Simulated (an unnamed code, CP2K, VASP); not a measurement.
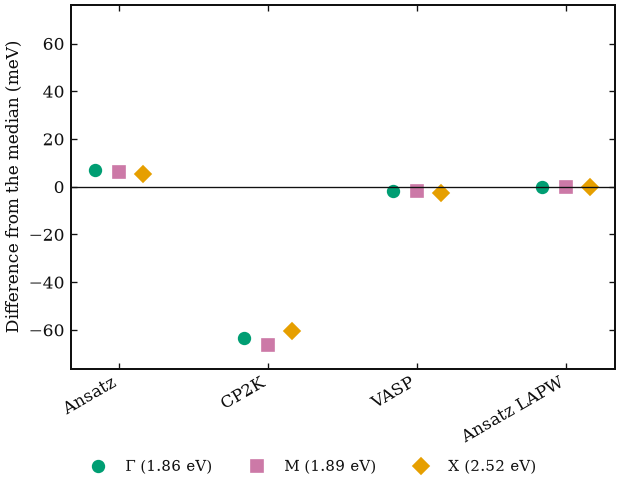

Lowest conduction level at each named k point, counted from the valence-band top at Γ, for rutile TiO2, space group P4_2/mnm, 6 atoms in the cell; a = 4.600 Å, c = 2.959 Å (tetragonal axes). Four runs by three programs used PBE (no spin polarisation, no spin-orbit coupling) on the same cell and 6×6×9 k mesh. The plot shows each result less the median of the plane-wave and all-electron runs, which the legend gives. The cell is at 4 GPa in the unnamed code.

**What spread should one expect between these programs?**

The plane-wave and all-electron programs (unnamed code, VASP and unnamed-code LAPW) agree within 9 meV at these points. CP2K departs by up to −66 meV (at M).

| program | kind | valence electrons | Γ (eV) | M (eV) | X (eV) |
| --- | --- | --- | --- | --- | --- |
| unnamed code | plane waves | 48 | 1.865 | 1.900 | 2.528 |
| CP2K | local basis | 48 | 1.795 | 1.828 | 2.463 |
| VASP | plane waves | 48 | 1.856 | 1.892 | 2.520 |
| unnamed-code LAPW | all-electron | – | 1.858 | 1.894 | 2.523 |

Settings. Unnamed-code PAW, 420 eV cutoff, Fermi-Dirac smearing of 0.05 eV (unnamed code). POTENTIAL_UZH Ti GTH-PBE-q12, O GTH-PBE-q6; TZVP-MOLOPT-PBE-GTH basis, Fermi-Dirac smearing of 0.05 eV (CP2K 2026.2). VASP PAW PBE potentials, release 64 (Ti_sv_GW, O_GW), 550 eV cutoff, Fermi-Dirac smearing of 0.05 eV (VASP 6.6.1). all-electron LAPW, Fermi-Dirac smearing of 0.05 eV (unnamed code).

LDA, GGA and most meta-GGA functionals understate gaps. The cell is a database's computed one. CP2K: the basis of atomic orbitals isn't converged, which shifts gaps and empty levels.

Wall-clock times with 6 atoms in the input: PBE single point in the unnamed code (2 runs), 2.5 to 36 s each on 2 to 4 threads. They ran on various Arm Neoverse and Intel Xeon processors. Each time covers all that its run computed. The hosts were shared, so the times are rough. The unnamed code was a development build.
